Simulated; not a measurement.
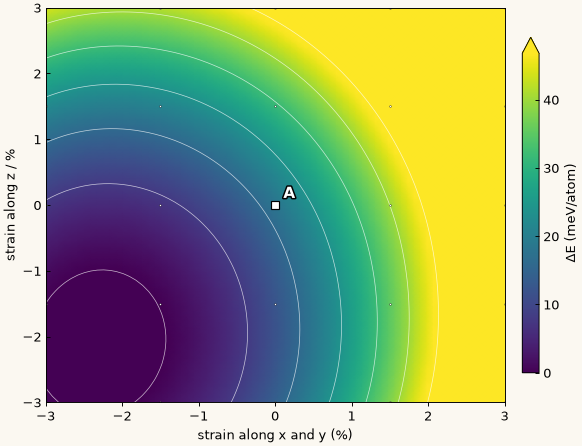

MgO (P-6m2, No. 187; 2 atoms in the cell). The cell is strained homogeneously, by one strain along x and y and another along z, with fractional coordinates fixed (x along [1 0 0], z along [0 0 1] of the conventional cell). Coordinates scanned: (1) strain along x and y; (2) strain along z. Grid: 5 × 5 points. Points are written as (first, second). Energies are in meV/atom, from the lowest grid point. The reference cell is the one listed in the database, not relaxed at this level. Theory: DFT LDA, scalar-relativistic, plane waves, PAW. Settings: cutoff 420 eV, k-mesh 9×9×8 in the order of the run's cell vectors, gaussian smearing 0.05 eV, no spin polarisation.

Drawn: a smooth colour map with a few white contour lines, dots at the grid points, one colour for all values above the top of the scale, the point A. Between grid points the surface is interpolated.

### Which way does the force act at A, and how strong is it?

A, at (0.0 %, 0.0 %), is not a stationary point. The computed force is 11 meV/atom for each 1 % towards smaller values of strain along x and y and 6.4 meV/atom for each 1 % towards smaller values of strain along z.
